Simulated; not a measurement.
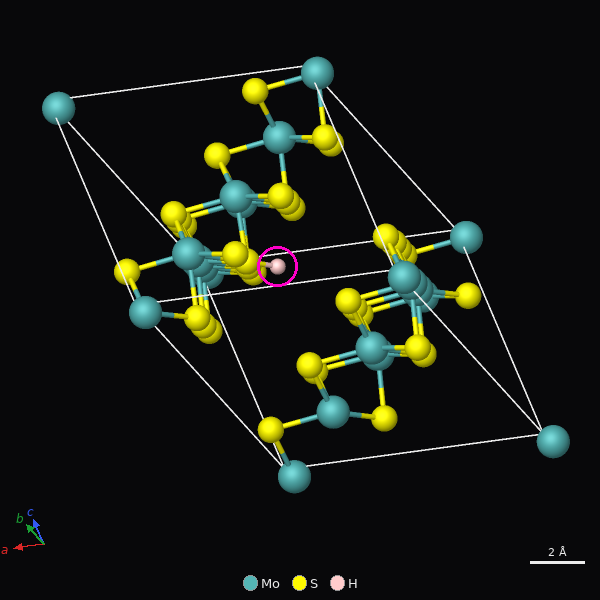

The crystal in a ball-and-stick representation, seen from a general direction. The edges of the supercell are marked. The host is MoS₂, in a cell of 39 sites, and the cell is neutral. A ring marks the defect's site.

What defect is present?

An interstitial hydrogen atom. It is bonded to one S at about 1.4 Å. Some metal-metal contacts may not be counted.

All computed values are from DFT PBE, scalar-relativistic, plane waves, PAW. Settings: E_cut = 420 eV, a 2×2×2 grid in reciprocal space, Gaussian smearing of 0.01 eV, collinear spins.

Does the defect leave unpaired spin?

Yes, a net moment of 1.0 μB per cell in this solution.

The atoms were relaxed in the host's cell with DFT PBE, scalar-relativistic, plane waves, PAW.

Timing: the PBE relaxation behind this (40 atoms in its input) took 15 min (wall time) on 4 threads of Intel Xeon 6975P-C (Granite Rapids), with a peak memory of 3.8 GiB. The machine was shared, and the program was a development build.
